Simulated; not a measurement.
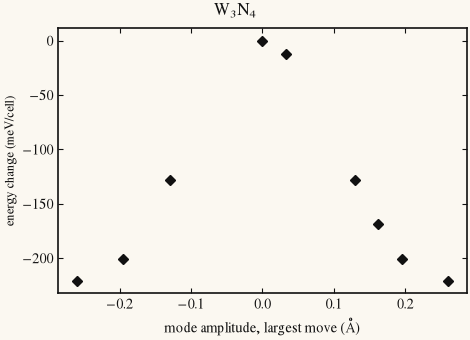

Plotted: energy change against mode amplitude for W₃N₄, space group Pm-3m (No. 221).

Structure:
```yaml
crystal:
  lattice:
    - [4.21614, 0.00000, 0.00000]
    - [0.00000, 4.21614, 0.00000]
    - [0.00000, 0.00000, 4.21614]
  atoms:
    - { symbol: W, position: [0.50000, 0.50000, 0.00000] }
    - { symbol: W, position: [0.00000, 0.50000, 0.50000] }
    - { symbol: W, position: [0.50000, 0.00000, 0.50000] }
    - { symbol: N, position: [0.50000, 0.50000, 0.50000] }
    - { symbol: N, position: [0.50000, 0.00000, 0.00000] }
    - { symbol: N, position: [0.00000, 0.50000, 0.00000] }
    - { symbol: N, position: [0.00000, 0.00000, 0.50000] }
```

Displacement pattern for amplitude 1 (x, y, z for each atom, in the order of the cell):
```
atom     x     y      z
  W1  0.00  0.00   0.37
  W2  0.00  0.00  -0.18
  W3  0.00  0.00  -0.18
  N4  0.00  0.00   1.00
  N5  0.00  0.00  -0.42
  N6  0.00  0.00  -0.42
  N7  0.00  0.00  -0.12
```

How it was computed, with an electronic-structure code: a normal mode of the cell frozen into a crystal at growing amplitude, by plane-wave density functional theory with PAW datasets, free energies less that of the undisturbed cell; scalar-relativistic. Level: PBE, no spin polarisation.

- wave cutoff: 420 eV
- k mesh: 10×10×10
- occupations: Gaussian
- smearing width: 0.15 eV
- k shift: (0, 0, 0) (mesh steps)
- start: relaxed

The points at mode amplitude −0.195, −0.065, 0.13 and 0.26 follow from computed ones by symmetry.

The points at mode amplitude −0.0650 Å, 0.0650 Å, 0.0975 Å and 0.2275 Å are left out of the plot. What values does the calculation give there?

| mode amplitude, largest move (Å) | energy change (meV/cell) |
| --- | --- |
| −0.0650 | −42.7 |
| 0.0650 | −42.7 |
| 0.0975 | −83.9 |
| 0.2275 | −219.8 |

Timing: 9 of the runs behind this (PBE single point; inputs of 7 atoms) needed 8.1 to 27 s of wall time each (median 25 s), on 2 threads of Intel Xeon at 2.5 GHz (Skylake/Cascade Lake). Launch command: `dft run input.yaml --threads 2 --pin off --max-ram 5120MiB --backend cpu --events-out ev --progress --plain --runs-dir out`. The hosts were shared, so the times are rough. The program was a development build.
